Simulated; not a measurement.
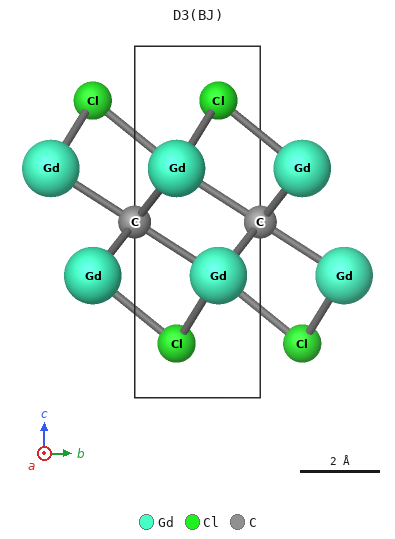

Solid Gd2CCl2 (set up in P-3m1), relaxed (cell and atoms) with several dispersion corrections. The picture shows the result with D3(BJ). The picture is a ball-and-stick view of the cell of the calculation, seen along the a axis.

Computed with an electronic-structure code: PBEsol, built-in PAW. Settings: plane-wave cutoff 420 eV; k-point mesh 8 × 8 × 3; occupations fermi-dirac; smearing width 0.05 eV; collinear spin; cell and atoms relaxed; force threshold 0.01 eV/Å.

```tsv
dispersion correction	volume (Å³/atom)	a (Å)	c (Å)
D3(BJ)	20.934	3.682	8.914
D4	21.636	3.701	9.120
D3(BJ)-ATM	21.094	3.687	8.960
none	?	?	?
```

Question: One row is withheld. What does the calculation give there?

Answer: With none the volume is the largest of the series, above D4 (21.636). The calculation gives 23.062 Å³/atom (a = 3.720 Å, c = 9.622 Å). In order of volume: D3(BJ) < D3(BJ)-ATM < D4 < none; the spread is 10.2 %.

Whether another phase lies lower wasn't checked.

Limits of the set-up: without a dispersion correction the spacing of layers or molecules that only dispersion holds together is unreliable.

Time and hardware: 4 timed runs behind this (inputs of 5 atoms) needed 66 to 76 s of wall time each, on 2 threads of Arm Neoverse V2. Of these: PBEsol+D4 cell relaxation, 66 s; PBEsol cell relaxation, 76 s. The times give a sense of scale, and aren't a controlled comparison. The hosts were shared, so the times are rough. The program was a development build.
